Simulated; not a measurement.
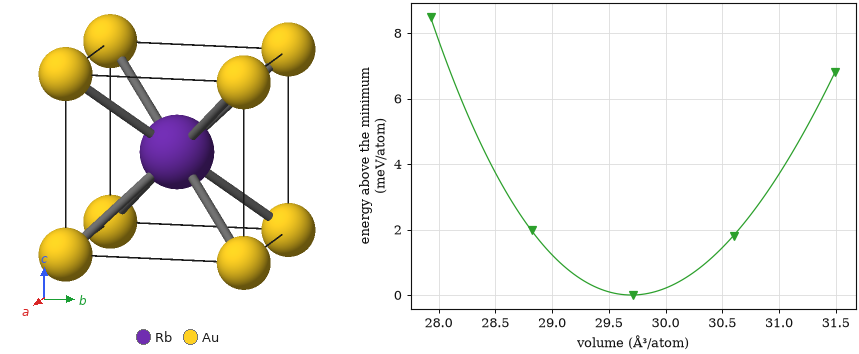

Plotted: energy above the minimum against volume for RbAu, space group Pm-3m (No. 221). The conventional cell is drawn beside the plot.

Starting cell:
```
Rb Au
1.0
     3.90238    0.00000    0.00000
     0.00000    3.90238    0.00000
     0.00000    0.00000    3.90238
Rb Au
1 1
Direct
  0.50000 0.50000 0.50000
  0.00000 0.00000 0.00000
```

How it was computed, with an electronic-structure code: third-order Birch-Murnaghan fit to density functional energies at scaled volumes of the given relaxed cell, shape and atoms relaxed at each volume (as far as symmetry leaves them free); energies count from the fitted minimum; plane waves with PAW datasets, Γ-centred k mesh. Level: LDA, no spin polarisation.

wave cutoff 420 eV; k mesh 12×12×12; occupations Gaussian; smearing width 0.1 eV.

From this curve and the settings, what does the calculation give for the pressure at the same points?

The pressure falls from 1.63 GPa at volume 27.931 Å³/atom to −1.15 GPa at 31.497 Å³/atom, and changes sign near 29.70 Å³/atom.

```tsv
volume (Å³/atom)	pressure (GPa)
27.931	1.63
28.822	0.73
29.714	-0.01
30.605	-0.63
31.497	-1.15
```

Wall times with 2 atoms in the input, where recorded: LDA single point (4 runs), 4.3 to 6.1 s each; LDA cell relaxation, 11 s. They ran on one thread of Arm Neoverse V1. This isn't a like-for-like benchmark. The hosts were shared with other jobs. The program was a development build.
